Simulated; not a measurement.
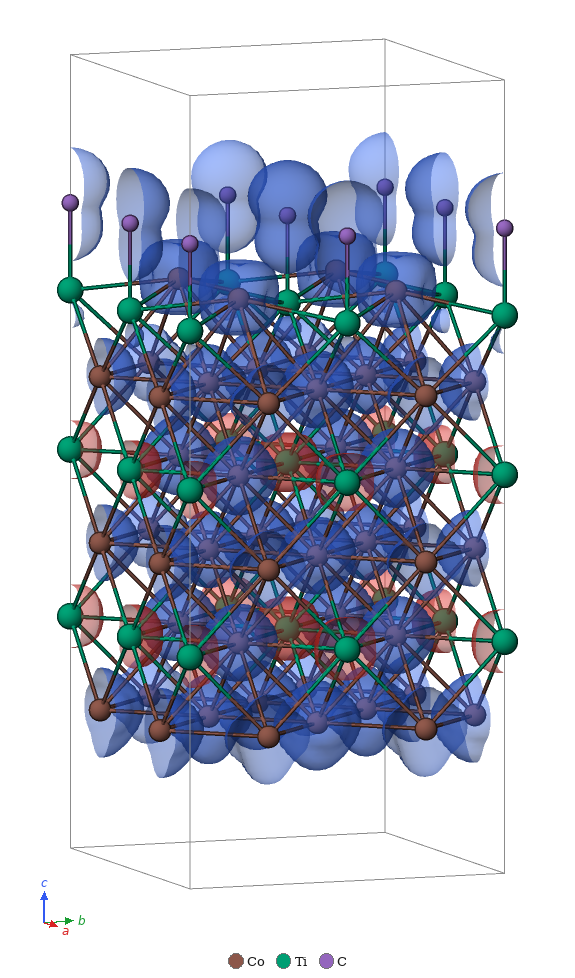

The picture shows: Ti$_{3}$Co$_{9}$C (slab). Isosurfaces of the spin density at +0.08 (blue) and −0.08 e/Å³ (red), seen slightly off an axis. Sticks mark near contacts.

Relaxed with some atoms or directions held in place (force components of up to 0.3 eV/Å remain); spin-polarised.

All numbers below come from DFT PBE, scalar-relativistic, plane waves, PAW.

**Where is the spin, and how is it ordered?**

The largest spin moments sit on Co: +1.6 μB (×3) and +1.0 μB (×6); Ti: −0.4 μB; C: +0.6 μB in one cell of 13 atoms, with smaller moments on other sites: Ti (up to −0.39 μB): ferrimagnetic (opposed moments on unlike sites) in this solution. The cell of the calculation (13 atoms) carries 10.1 μB of net spin moment.

Run time: the PBE relaxation behind this (13 atoms in its input) took 4.2 min of wall time on 4 threads of Intel Xeon 6975P-C (Granite Rapids), with a peak memory of 1.9 GiB. The host was shared with other jobs. The program was a development build.
